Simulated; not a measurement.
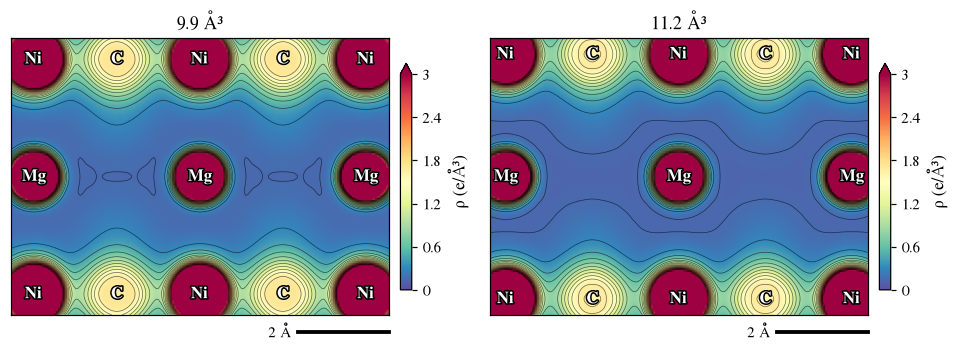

MgNi$_{3}$C. The valence electron density of cells scaled evenly to different volumes (given per atom above each panel), on the (011) plane of each (indices in the axes of the cell below), at one length scale and on one colour scale.

Spin-polarised.

All numbers below come from an electronic-structure code, DFT r2SCAN, scalar-relativistic, plane waves, PAW.

Core electrons are frozen (PAW), and the valence fields are smoothed inside the atomic spheres.

The largest cell:

```
Mg Ni C
1.0
     3.82077    0.00000    0.00000
     0.00000    3.82077    0.00000
     0.00000    0.00000    3.82077
Mg Ni C
1 3 1
Direct
  0.00000 0.00000 0.00000
  0.00000 0.50000 0.50000
  0.50000 0.00000 0.50000
  0.50000 0.50000 0.00000
  0.50000 0.50000 0.50000
```

| volume (Å³/atom) | Ni–C contact in the plane (Å) | ρ at its midpoint (e/Å³) | pressure (GPa) | 
| --- | --- | --- | --- |
| 9.86 | 1.833 | 0.932 | 21.8 | 
| 10.51 | 1.873 | ? | ? | 
| 11.16 | 1.910 | 0.800 | −5.2 | 

Q: Estimate the missing row, and compare with the calculation.

A: Over the known rows ln ρ falls by 1.98 per Å of Ni–C distance (the line through the two), which gives 0.861 e/Å³ at 1.873 Å; the calculation gives 0.851 e/Å³. For the pressure, a straight line in volume between the neighbouring rows gives 8.3 GPa; the calculation gives 6.1, lower because pressure rises ever faster on compression.

Time and hardware: 3 timed runs behind this (r2SCAN single point; inputs of 5 atoms) needed 68 to 88 s of wall time each, on 2 threads of Intel Xeon at 2.5 GHz (Skylake/Cascade Lake). Launch command: `dft run input.yaml --threads 2 --pin off --max-ram 5120MiB --backend cpu --events-out ev --progress --plain --runs-dir out`. The hosts were shared, so the times are rough. The program was a development build.
